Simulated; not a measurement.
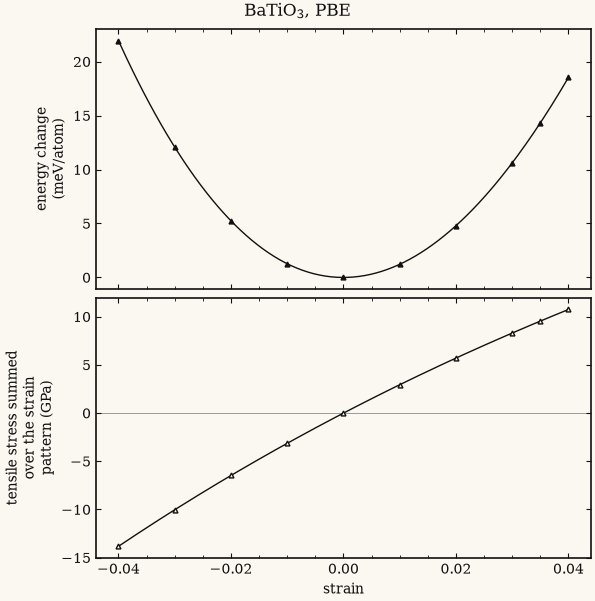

Calculation: homogeneous strain of a crystal along one Voigt pattern with engineering shear, fractional coordinates fixed, by plane-wave density functional theory with PAW datasets, free energies less that of the undisturbed cell; scalar-relativistic. Level: PBE+U, no spin polarisation.

```tsv
setting	value
wave cutoff	420 eV
k mesh	6×6×6
occupations	Gaussian
smearing width	0.05 eV
k shift	(0, 0, 0) (mesh steps)
start	relaxed
strain pattern	(0, 1, 0, 0, 0, 0) (xx yy zz yz xz xy with engineering shear)
```

Starting cell:
```
CELL_PARAMETERS angstrom
4.00822 0.00000 0.00000
0.00000 2.87328 2.88592
0.00000 -2.87328 2.88592
ATOMIC_POSITIONS crystal
Ba 0.00000 0.00808 0.00808
Ti 0.50000 0.51971 0.51971
O 0.00000 0.49163 0.49163
O 0.50000 0.49381 0.98300
O 0.50000 0.98300 0.49381
```

**Figure.** Energy change and tensile stress summed over the strain pattern against strain for BaTiO₃, space group Amm2 (No. 38).

The energy rises on both sides of the starting structure, which is therefore the lowest of these points. The energy change is 21.95 meV/atom at strain −0.040 and 18.54 meV/atom at 0.040; the lowest computed point is at strain 0.000 (0.00 meV/atom), in a single well. The tensile stress summed over the strain pattern rises from −13.8 GPa at strain −0.040 to 10.7 GPa at 0.040, and changes sign near 0.000. The slope of stress against strain at the start, which at zero pressure is the clamped-ion constant C22, is 304 GPa.

Time and hardware: 10 of the runs behind this (PBE+U single point; inputs of 5 atoms) took 14 to 17 s of wall time each (median 14 s), on one thread of Arm Neoverse V2. Launch command: `dft run input.yaml --threads 1 --pin off --max-ram 2560MiB --backend cpu --events-out ev --progress --plain --runs-dir out`. The hosts were shared, so the times are rough. The program was a development build.
